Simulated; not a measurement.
Input

```
crystal:
  lattice:
    - [2.0052416444, 1.1577268032, 3.6663638952]
    - [-2.0052416444, 1.1577268032, 3.6663638952]
    - [0.0, -2.3154536064, 3.6663638952]
  atoms:
    - { symbol: Sb, position: [0.77090159, 0.77090159, 0.77090159] }
    - { symbol: As, position: [0.22910041, 0.22910041, 0.22910041] }
hamiltonian:
  xc: r2scan
  pseudopotentials: { kind: paw }
kpoints:
  mp_grid: { grid: [8, 8, 8] }
scf:
  occupations: { method: fermi_dirac, width: 0.05 }
output:
  forces: true
  stress: true
  eigenvalues: true
  write_density: true
  write_potential: true
  elf: true
  volumetric_format: npy
```

Launched as:

```sh
dft run input.yaml --threads 2 --pin off --max-ram 5632MiB --backend cpu --events-out ev --progress --plain --runs-dir out
```

Below, planes, directions and counts refer to the conventional cell (a = 4.01 Å, b = 4.01 Å, c = 11.00 Å, α = 90.00°, β = 90.00°, γ = 120.00°).

Space group R3m; a cell that goes back to a database of computed crystals (as listed there, or changed since), not necessarily the ambient phase; computed pressure about 3 GPa in this cell.

Computed with Kohn-Sham DFT of a periodic cell, r2SCAN, built-in PAW.

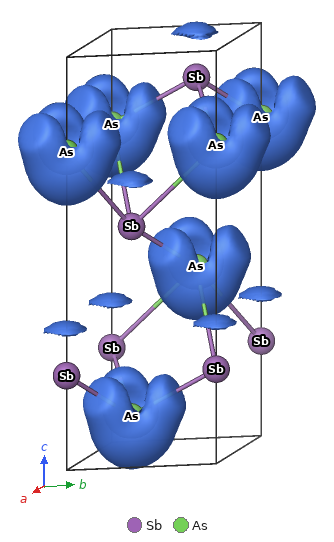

SbAs. Isosurface of the electron localisation function at 0.6 (blue), seen slightly off an axis. Core shells and regions of very low density are left out. Sticks mark near contacts.

Question: Where are the electrons localised?

Answer: At this value the surface marks out three regions on As in which the atom's valence shell and bonds are merged and three lobes on Sb, pointing away from the bonds (lone pairs), counted in one cell of 6 atoms. Regions shared between cells count once.

Values along some short contacts:
Sb–As (2.69 Å): the ELF peaks at about 0.75 between the atoms.

Question: Metal or insulator at this level of theory?

Answer: It is metallic or semimetallic at this level of theory: no gap opens.

The r2SCAN single point behind this (2 atoms in its input) took 18 s of wall time on 2 threads of Intel Xeon at 2.5 GHz (Skylake/Cascade Lake), with a peak memory of 0.56 GiB. The host was shared, and the program was a development build.
